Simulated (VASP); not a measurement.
# A series of single points on BaTiO3

System: BaTiO3 (Pm-3m, 5 atoms in the cell).
Method: Kohn-Sham DFT of a periodic cell, PBEsol, VASP PAW PBE potentials, recommended, no spin polarisation (VASP 6.6.1).

The 7 runs differ only in the geometry, by an even scaling of the cell at fixed fractional positions. The structure derives from an entry of the Crystallography Open Database.

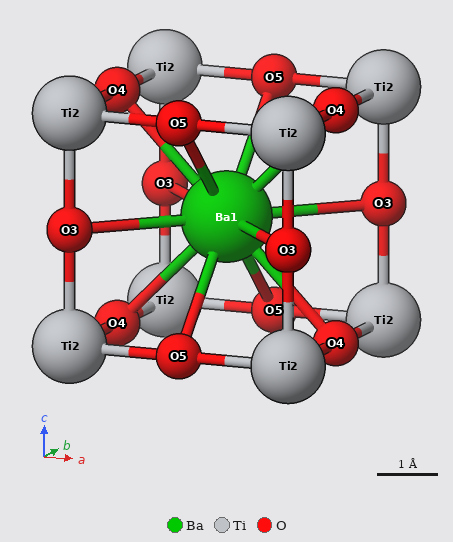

Figure 1. The structure of run 4 (ball-and-stick view of the cell of the calculation, seen slightly off an axis; atoms are numbered from 1 in the order of the input).

## INCAR of run 4
```
SYSTEM = BaTiO3
  ALGO = Normal
  EDIFF = 1E-7
  ENCUT = 520
  GGA = PS
  ISIF = 2
  ISMEAR = -1
  KPAR = 2
  LASPH = .True.
  LCHARG = .False.
  LREAL = .False.
  LWAVE = .False.
  NBANDS = 28
  NELM = 60
  PREC = Accurate
  SIGMA = 0.05
```

## KPOINTS of run 4
```
k-points
0
Gamma
  7 7 7
  0 0 0
```

## POSCAR of run 4
```
BaTiO3
1.0
    4.0060000000      0.0000000000      0.0000000000
    0.0000000000      4.0060000000      0.0000000000
    0.0000000000      0.0000000000      4.0060000000
Ba Ti O
1 1 3
Direct
    0.5000000000      0.5000000000      0.5000000000
    0.0000000000      0.0000000000      0.0000000000
    0.0000000000      0.0000000000      0.5000000000
    0.0000000000      0.5000000000      0.0000000000
    0.5000000000      0.0000000000      0.0000000000
```

Command:
```bash
cat potpaw_PBE.64/Ba_sv/POTCAR potpaw_PBE.64/Ti_sv/POTCAR potpaw_PBE.64/O/POTCAR > POTCAR
mpirun -np 2 vasp_std > vasp.out
```

Run 3 differs from it as follows:
```diff
-    4.0060000000      0.0000000000      0.0000000000
-    0.0000000000      4.0060000000      0.0000000000
-    0.0000000000      0.0000000000      4.0060000000
+    3.9791132838      0.0000000000      0.0000000000
+    0.0000000000      3.9791132838      0.0000000000
+    0.0000000000      0.0000000000      3.9791132838
```

## Results, with one run withheld

```tsv
run	volume per atom (Å³)	free energy per atom, from the lowest run given (meV)	pressure (GPa)	gap on the mesh (eV)
1	12.086	14.26	9.02	1.88
2	12.343	3.05	4.63	1.84
3	12.601	?	?	?
4	12.858	0.00	−2.82	1.76
5	13.115	6.79	−5.95	1.72
6	13.372	18.33	−8.75	1.68
7	13.629	34.14	−11.24	1.64
```

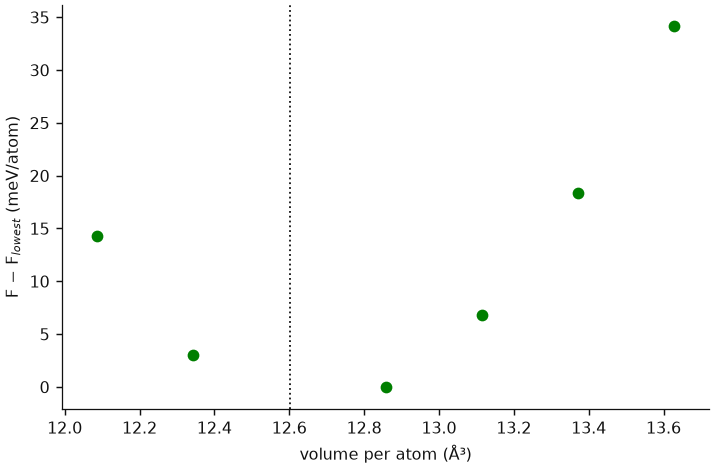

Figure 2. Free energy per atom of the runs given; the dotted line marks run 3.

Fit the runs given and predict run 3.

A cubic polynomial in V^(−2/3) (the Birch–Murnaghan form), fitted to the 6 runs given, misses them by at most 0.01 meV per atom. With x = V^(−2/3) − 0.18198 Å⁻², it reads F = 0.40313 − 1947 x + 4.6274e+05 x² + 7.2874e+05 x³ (meV per atom). At run 3 it gives −1.47 meV per atom, and the run itself gives −1.47. The slope of the fit gives a pressure −dF/dV of 0.87 GPa there, and the run prints 0.72 GPa. The two needn't agree exactly: the fit is approximate, and the printed stress carries an error of its own. The fit has its minimum at 12.662 Å³ per atom, where V d²F/dV² gives 178 GPa: the bulk modulus at this level, since symmetry fixes the shape and the positions. The gap on the mesh goes, without turning, from 1.88 eV in run 1 to 1.64 eV in run 7; run 3 has 1.80 eV. These are gaps of this functional on this mesh, which can miss the band edges; they aren't the measured gap.

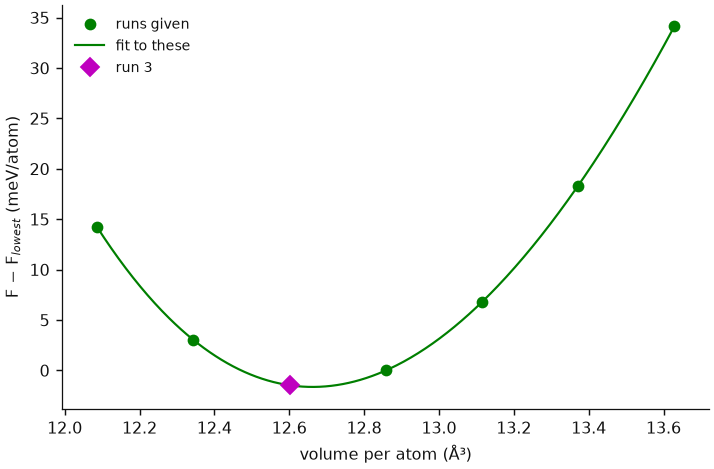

Figure 3. The fit and the withheld run.

## OSZICAR and lines of OUTCAR (run 3)
```
N       E                     dE             d eps       ncg     rms          rms(c)
DAV:   1     0.422757804359E+03    0.42276E+03   -0.20429E+04  1120   0.153E+03
DAV:   2    -0.121554291477E+02   -0.43491E+03   -0.41484E+03  1316   0.416E+02
DAV:   3    -0.502377605788E+02   -0.38082E+02   -0.37724E+02  1276   0.130E+02
DAV:   4    -0.522303271623E+02   -0.19926E+01   -0.19892E+01  1784   0.258E+01
DAV:   5    -0.522611552828E+02   -0.30828E-01   -0.30818E-01  1416   0.314E+00    0.230E+01
DAV:   6    -0.422252140664E+02    0.10036E+02   -0.53399E+01  1616   0.655E+01    0.980E+00
DAV:   7    -0.421272574833E+02    0.97957E-01   -0.84468E+00  1488   0.207E+01    0.671E+00
DAV:   8    -0.419828292835E+02    0.14443E+00   -0.98919E-01  1300   0.932E+00    0.245E+00
DAV:   9    -0.419996409277E+02   -0.16812E-01   -0.18596E-01  1412   0.269E+00    0.120E+00
DAV:  10    -0.419821499136E+02    0.17491E-01   -0.96705E-02  1320   0.290E+00    0.336E-01
DAV:  11    -0.419810158960E+02    0.11340E-02   -0.75964E-03  1592   0.593E-01    0.634E-02
DAV:  12    -0.419810496956E+02   -0.33800E-04   -0.13954E-03  1420   0.359E-01    0.949E-02
DAV:  13    -0.419809598686E+02    0.89827E-04   -0.26971E-04  1476   0.112E-01    0.191E-02
DAV:  14    -0.419809659514E+02   -0.60828E-05   -0.28140E-05  1304   0.445E-02    0.297E-02
DAV:  15    -0.419809597520E+02    0.61994E-05   -0.86521E-06  1268   0.315E-02    0.792E-03
DAV:  16    -0.419809589939E+02    0.75812E-06   -0.22135E-06  1828   0.114E-02    0.478E-03
DAV:  17    -0.419809590107E+02   -0.16822E-07   -0.10786E-07   764   0.278E-03
   1 F= -.41980959E+02 E0= -.41980959E+02  d E =-.257351E-08
[... from OUTCAR:]
  free energy    TOTEN  =       -41.98095901 eV
  energy without entropy =      -41.98095901  energy(sigma->0) =      -41.98095901
 E-fermi :   4.6960     XC(G=0): -11.6107     alpha+bet :-14.7991
  free  energy   TOTEN  =       -41.9809590107 eV
  energy  without entropy=      -41.9809590081  energy(sigma->0) =      -41.98095901
```

Wall-clock times with 5 atoms in the input: PBEsol single point, 22 s; PBEsol equation of state (6 runs), 22 to 26 s each. They ran on 2 MPI ranks of AMD EPYC 7R43 (Zen 3). This isn't a like-for-like benchmark. The hosts were shared, so the times are rough.
